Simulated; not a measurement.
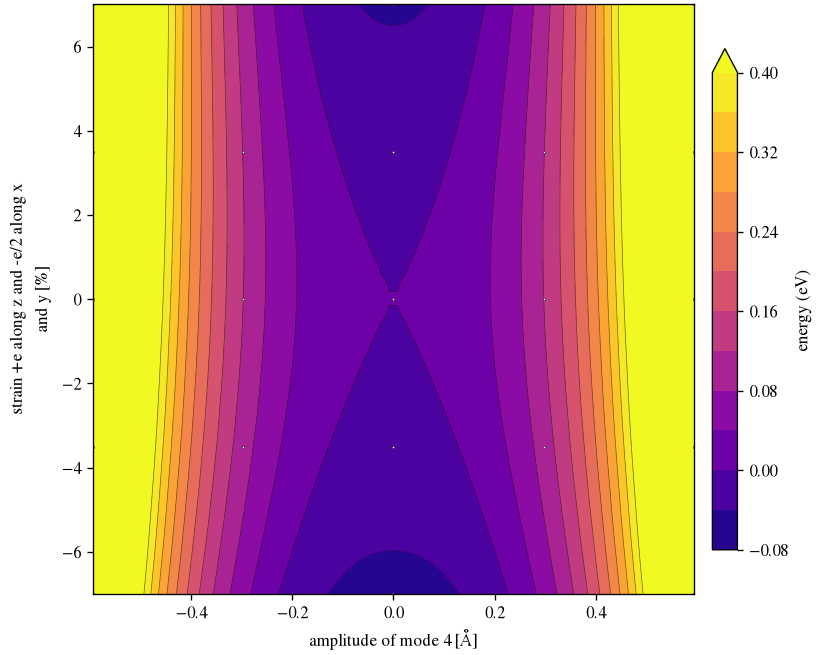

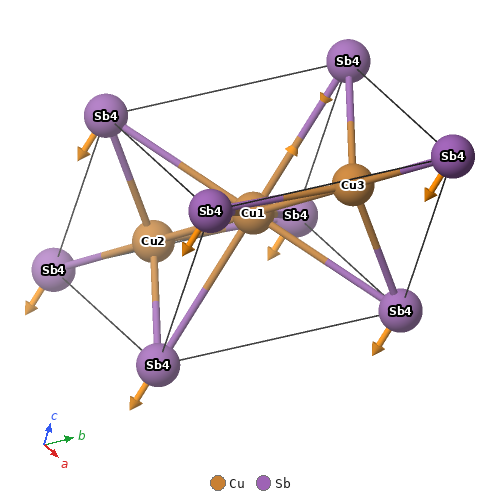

Energy landscape of Cu₃Sb (Fm-3m, No. 225; 4 atoms in the cell). The energy is mapped over a normal mode and a strain (zone-centre modes of the 4-atom cell of this scan) (x, y and z along the cube axes). First axis: amplitude of mode 4 (70 cm⁻¹), largest displacement in the unstrained cell. Second axis: strain +e along z and -e/2 along x and y. Nothing is relaxed (the pattern is fixed in fractional coordinates). Grid: 5 × 5 points; 15 points were computed and 10 follow by symmetry. Points are written as (first, second). Energies are in eV per cell, from the relaxed high-symmetry cell. Method: DFT PBE, scalar-relativistic, plane waves, PAW. Settings: cutoff 520 eV, k-mesh 12×12×12, gaussian smearing 0.15 eV, no spin polarisation.

Drawn: filled contours, dots at the grid points, one colour for all values above the top of the scale. Between grid points the surface is interpolated. The second picture is the reference structure; orange arrows give the pattern of the mode.

> What does the map say about the system?

The lowest grid point is at (0.000 Å, −7.0 %), −0.05 eV from the relaxed high-symmetry cell. It lies at the edge of the scanned range, so the true minimum may lie outside. The reference structure, at (0.000 Å, 0.0 %), is a saddle of this map. The energy also falls towards the edge at (0.000 Å, 7.0 %) (0.009 eV above the lowest), where a further well may lie outside the range. The highest grid point, (−0.595 Å, 7.0 %), lies 1.36 eV above the lowest. The reference (Fm-3m) is not the lowest structure on this map: a distortion lowers the energy (space group I4/mmm at the lowest grid point).

The input of one point:

```yaml
crystal:
  lattice:
    - [0.0, 3.2338715432, 2.9057976185]
    - [3.2338715432, 0.0, 2.9057976185]
    - [3.2338715432, 3.2338715432, 0.0]
  atoms:
    - { symbol: Cu, position: [0.5, 0.5, 0.5] }
    - { symbol: Cu, position: [0.25, 0.25, 0.25] }
    - { symbol: Cu, position: [0.75, 0.75, 0.75] }
    - { symbol: Sb, position: [0.0, 0.0, 0.0] }
basis:
  ecutwfc: 520.0
kpoints:
  mp_grid: { grid: [12, 12, 12] }
hamiltonian:
  xc: pbe
scf:
  occupations: { method: gaussian, width: 0.15 }
output:
  forces: true
  stress: true
  eigenvalues: true
```

The whole map (15 points run) took 8.4 min on 2 threads of Arm Neoverse V2 (shared host).
